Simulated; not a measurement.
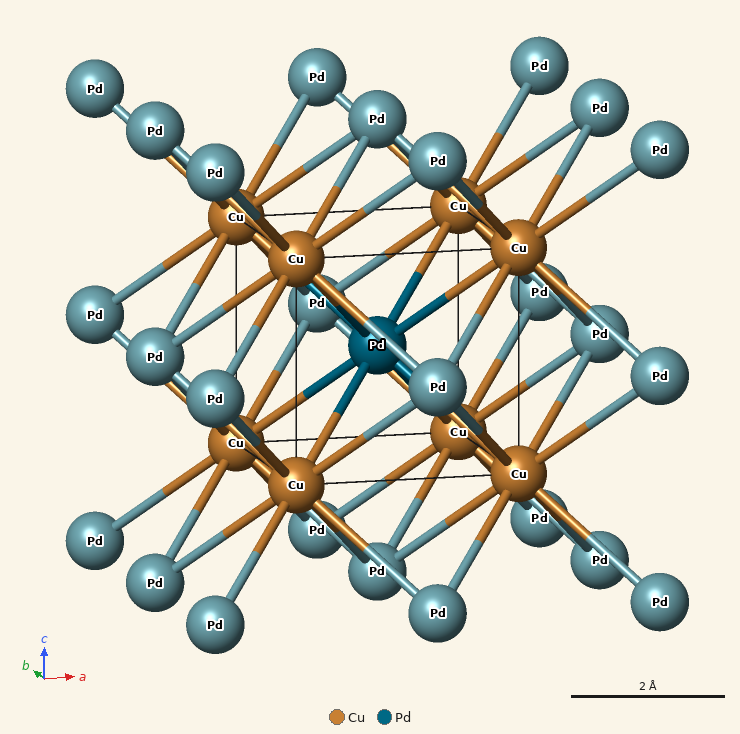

Drawn in the ball-and-stick manner and seen slightly off an axis. One conventional unit cell is outlined, and atoms on its boundary appear in each equivalent place. Atoms of adjacent cells appear where they bond to atoms in the box, in fainter colours. Cell: a = 3.01 Å, b = 3.01 Å, c = 3.01 Å, α = 90.00°, β = 90.00°, γ = 90.00°.

The model was built from a structure as deposited in the Crystallography Open Database. Earlier steps of the study may have refined or changed the cell and positions. It went into a calculation with the program.

Q: Summary of the structure:

A: Composition: CuPd. It belongs to space group Pm-3m (No. 221) and has a primitive cubic lattice. The arrangement is known as caesium chloride (CsCl, B2) type. It has 2 atoms to the cell (1 Cu, 1 Pd). The Cu atoms are each bonded to eight Pd in a cubic arrangement at about 2.6 Å. The neighbours of Pd are eight Cu in a cubic arrangement at about 2.6 Å. Not all metal-metal contacts are counted. The bonds build a three-dimensional framework.

Computational set-up: DFT r2SCAN, scalar-relativistic, plane waves, PAW, a kinetic-energy cutoff of 500 eV, the zone sampled with 14×14×14 points, Gaussian smearing of 0.1 eV, no spin polarisation.

Q: Predict the gap.

A: A metal: bands cross the Fermi level.

Q: State the Bader charges by element.

A: Cu +0.26 e; Pd -0.26 e.

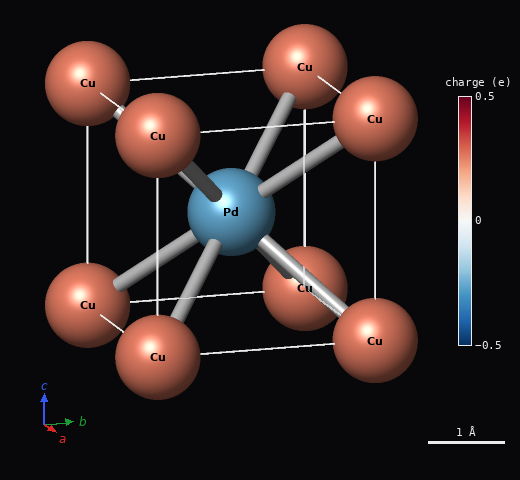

The atoms coloured by those charges. The run's cell of 2 atoms is drawn.

Q: Is the geometry at rest?

A: No. All forces vanish to within 0.01 eV/Å. The pressure is -5.5 GPa, so the cell would contract.

Time and hardware: the r2SCAN single point behind this (2 atoms in its input) took 38 s on one thread (processor not recorded). Command: `dft run input.yaml --threads 1 --pin off --max-ram 2560MiB --backend cpu --events-out ev --progress --plain --runs-dir out`. The program was a development build.
